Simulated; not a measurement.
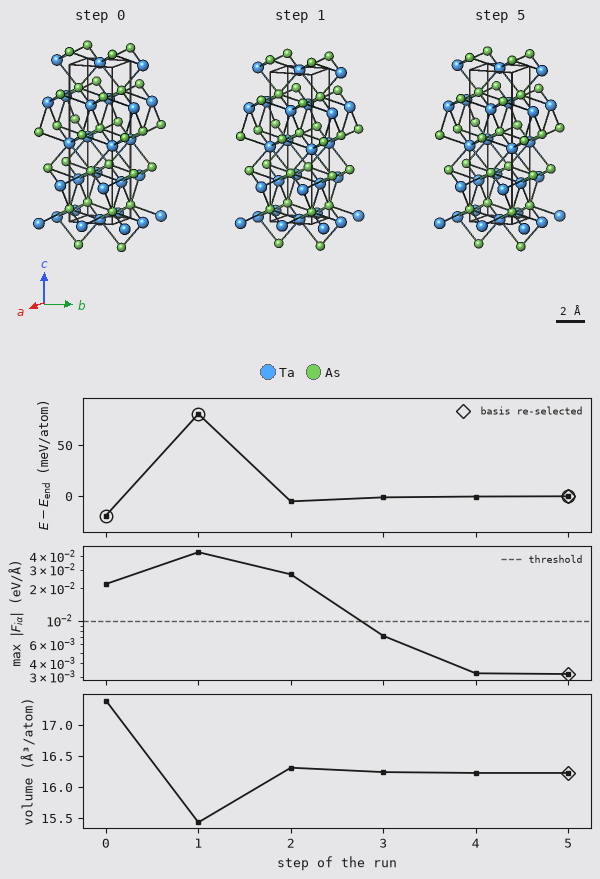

Frames of a relaxation of a crystal of TaAs (set up in I4_1md), marked on the history of the run. The picture is a ball-and-stick view of the conventional cell (2 times the calculation's cell), seen slightly off an axis. Lengths and directions refer to the drawn axes.

The run lets cell and atoms move.

Level of theory: Kohn-Sham DFT of a periodic cell, PBEsol, built-in PAW.

The input:
```yaml
crystal:
  lattice:
    - [-1.7218133622, 1.7218133622, 5.8679415361]
    - [1.7218133622, -1.7218133622, 5.8679415361]
    - [1.7218133622, 1.7218133622, -5.8679415361]
  atoms:
    - { symbol: Ta, position: [0.4999673, 0.4999673, 0.0] }
    - { symbol: Ta, position: [0.2499673, 0.7499673, 0.5] }
    - { symbol: As, position: [0.08263212, 0.08263212, 0.0] }
    - { symbol: As, position: [0.83263212, 0.33263212, 0.5] }
hamiltonian:
  xc: pbesol
  pseudopotentials: { kind: paw }
kpoints:
  mp_grid: { grid: [11, 11, 11] }
scf:
  occupations: { method: fermi_dirac, width: 0.05 }
output:
  forces: true
  stress: true
  eigenvalues: true
relax:
  f_tol: 0.01
  max_steps: 40
  cell: { stress_tol: 0.05, p_target: 10.0 }
```

Launched with:
```bash
dft run input.yaml --threads 2 --pin off --max-ram 5632MiB --backend cpu --events-out ev --progress --plain --runs-dir out
```

Describe the path.

Answer. The energy rises by 18.9 meV per atom in 4 accepted moves (5 points after the start). With the target pressure of 10 GPa, the enthalpy E + pV changes by −53.9 meV per atom. The largest force component goes from 0.022 to 0.0032 eV/Å. The pressure goes from −3.82 to 9.98 GPa. The SCF was repeated once at an unchanged geometry on a basis and grid sized afresh for the cell, which shifted the energy by 0.3 meV per atom at most. The largest moves relative to the cell, 0.008 Å, are those of Ta and As atoms. Largest moves by element: Ta 0.008 Å, As 0.008 Å. The drawn cell changes as follows: a = b 3.444 → 3.385 Å (−1.7 %), c 11.736 → 11.334 Å (−3.4 %); the volume changes by −6.7 %. Some distances before and after: Ta–Ta 3.402 → 3.300 Å, Ta–Ta 3.444 → 3.385 Å, As–Ta 2.612 → 2.554 Å. The space group stays I4_1md (No. 109). Cost: 80 s on 2 threads of Arm Neoverse V2, on a shared host, peak memory 0.5 GiB. Energy changes below include the shifts from bases selected anew. From step 0 to 1: volume −11.3 %, energy +99.7 meV per atom. From step 1 to 5: volume +5.2 %, energy −80.8 meV per atom.

```tsv
step	E − E(0), meV/atom	largest force component, eV/Å	pressure, GPa	volume, Å³/atom	note
0	0.00	0.0220	-3.82	17.396	
1	99.72	0.0436	23.20	15.434	
2	13.88	0.0271	8.69	16.314	
3	17.85	0.0072	9.86	16.244	
4	18.66	0.0032	9.99	16.230	
5	18.91	0.0032	9.98	16.230	same geometry, new basis
```
